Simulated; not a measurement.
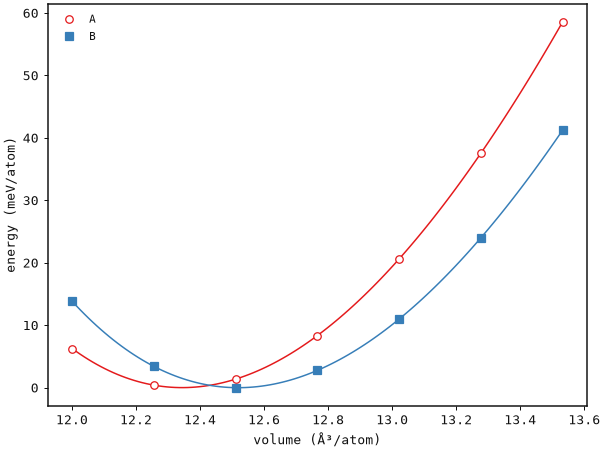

The figure compares two calculations of the energy against volume, each curve from its own zero. The first is for Cu₃Pt, space group Pm-3m (No. 221).

The cell holds 4 atoms.

How it was computed, with an electronic-structure code: plane-wave DFT, no spin polarisation; energies at scaled volumes of the given cell, shape and fractions fixed, counted from the fit's minimum, third-order Birch-Murnaghan fit. Level: PBEsol.

k mesh 7×7×7; occupations Fermi–Dirac; smearing width 0.05 eV; potentials built-in PAW; wave cutoff 420 eV; density cutoff 1680 eV.

In the second, the level changes from PBEsol to r2SCAN. The second calculation uses wave cutoff 500.0 eV.

Q: Which of A and B is the second calculation, and what did the change do?

A: B. The equilibrium volume rises from 12.34 to 12.52 Å³/atom (+1.5 %) and the bulk modulus falls from 198 to 189 GPa (−4.5 %).

For both, limits of the calculation: spin-orbit coupling left out, heavy elements.

V0 and the bulk modulus come from third-order Birch–Murnaghan fits.

Timing: 16 timed runs behind this (inputs of 4 atoms) took 3 to 43 s of wall time each (median 5.3 s), on one thread of Intel Xeon at 2.3 GHz. The hosts were shared with other jobs. The program was a development build.
